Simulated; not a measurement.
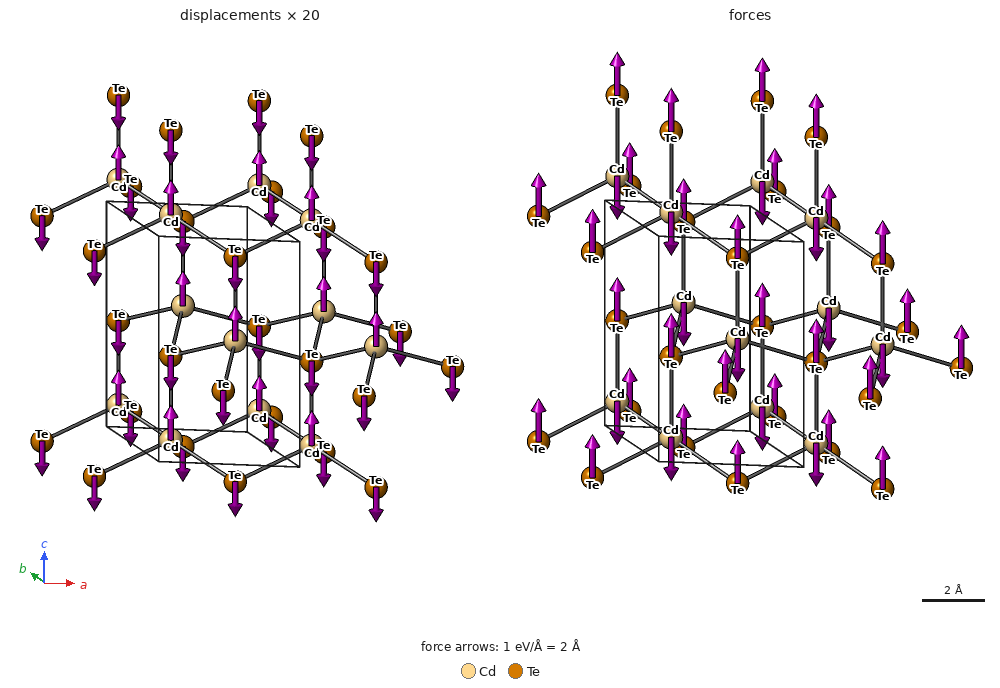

Left: a symmetric starting cell of CdTe, with purple arrows for the displacements applied to it (without the part that the change of the cell carries along). Right: the displaced structure with the computed forces. Besides, the cell is strained by 0.0 % along c and +3.0 % across it (volume +6.1 %). The picture is a ball-and-stick view of the cell of the calculation, repeated 2 × 2 × 1 with one cell outlined, seen slightly off an axis.

Computed with an electronic-structure code, DFT PBE, scalar-relativistic, plane waves, PAW. (plane-wave cutoff 420 eV; k-point mesh 9 × 9 × 6; occupations gaussian; smearing width 0.05 eV; no spin polarisation)

Question: How do the forces relate to the distortion?

Answer: Atoms are displaced by 0.06 Å relative to the cell. No relaxation follows. The starting cell wasn't computed here and needn't be at equilibrium, so the pressure needn't be due to the change alone. The pressure is −0.6 GPa (not all of it need come from the change, since the unchanged cell can be under pressure at this level too). The principal stresses (compression positive) are 2.3 GPa along c and −2.0 GPa across it. The largest forces, 0.74 eV/Å, act on Cd and Te. The forces point straight back along the displacements (cosine −1.00). Some distances before and after: Cd–Te 2.842 → 2.726 to 2.958 Å. The space group stays P6_3mc (No. 186).

Run time: the PBE single point behind this (4 atoms in its input) took 13 s (wall time) on one thread (processor not recorded). The program was a development build.
